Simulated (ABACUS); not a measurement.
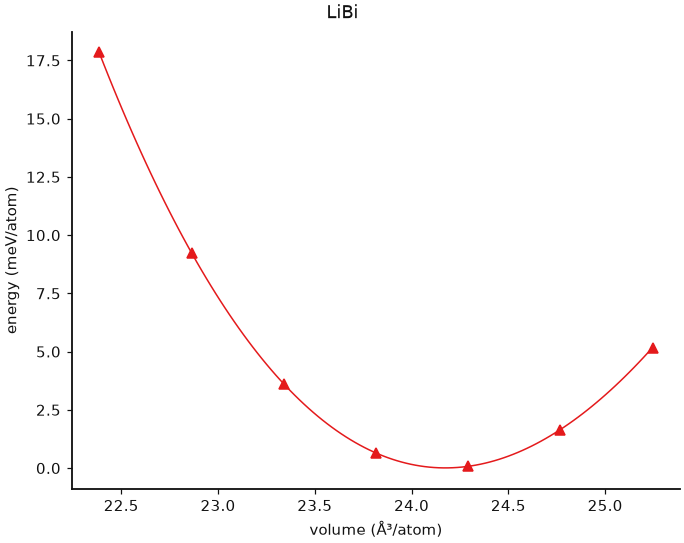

The picture above shows the energy against volume for LiBi, space group P4/mmm (No. 123).

Structure:
```
Bi Li
1.0
     3.32059    0.00000    0.00000
     0.00000    3.32059    0.00000
     0.00000    0.00000    4.31979
Bi Li
1 1
Cartesian
  0.0000 0.0000 0.0000
  1.6603 1.6603 2.1599
```

Method: DFT in plane waves or numerical atomic orbitals with pseudopotentials, no spin polarisation; energies at scaled volumes of the given cell, shape and fractions fixed, counted from the fit's minimum, third-order Birch-Murnaghan fit (ABACUS 3.10.1). Level: PBE.

```json
{"setting": "k mesh", "value": "8×8×6"}
{"setting": "occupations", "value": "Fermi–Dirac"}
{"setting": "smearing width", "value": "0.05 eV"}
{"setting": "potentials", "value": "PseudoDojo NC SR 0.4.1 PBE standard"}
{"setting": "wave cutoff", "value": "1007 eV"}
{"setting": "density cutoff", "value": "4027 eV"}
{"setting": "program settings", "value": "basis pw"}
```

This calculation gives: equilibrium volume 24.17 Å³/atom and bulk modulus 37.7 GPa.

Now Li is replaced by Na on all its sites, which gives NaBi in the same structure. The second calculation uses wave cutoff 1210.907 eV and k mesh 8×8×6. How do these quantities change?

The equilibrium volume rises from 24.17 to 29.01 Å³/atom (+20 %) and the bulk modulus falls from 37.7 to 29.9 GPa (−21 %).

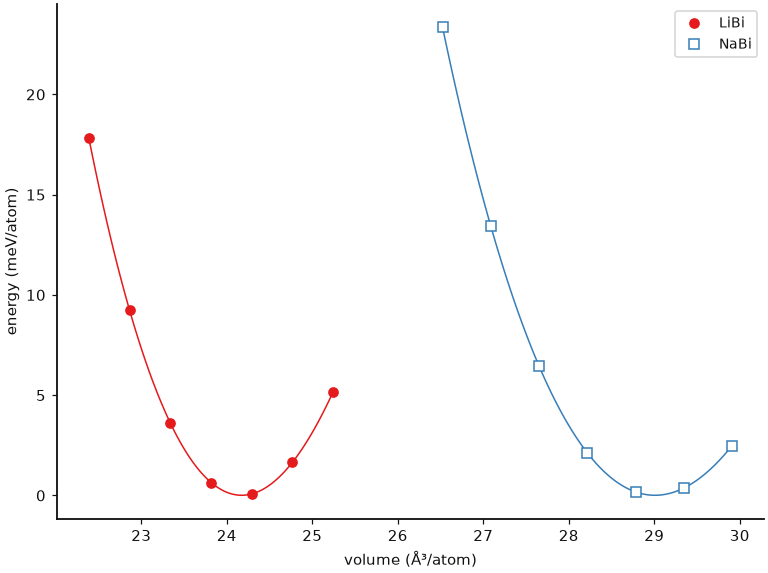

The two results together.

For both, limits of the calculation: spin-orbit coupling left out, heavy elements; the atomic fractions, and in a volume scan the shape, are frozen while scaling, which makes layered, chain and framework solids too stiff.

V0 and the bulk modulus come from third-order Birch–Murnaghan fits.

Time and hardware: 16 timed runs behind this (PBE equation of state; inputs of 2 atoms) took 7.5 s to 2.2 min of wall time each (median 17 s), on 4 MPI ranks of Intel Xeon Platinum 8488C (Sapphire Rapids). Launch command: `OMP_NUM_THREADS=1 mpirun -np 4 abacus > log`. The hosts were shared with other jobs, which can slow a run.
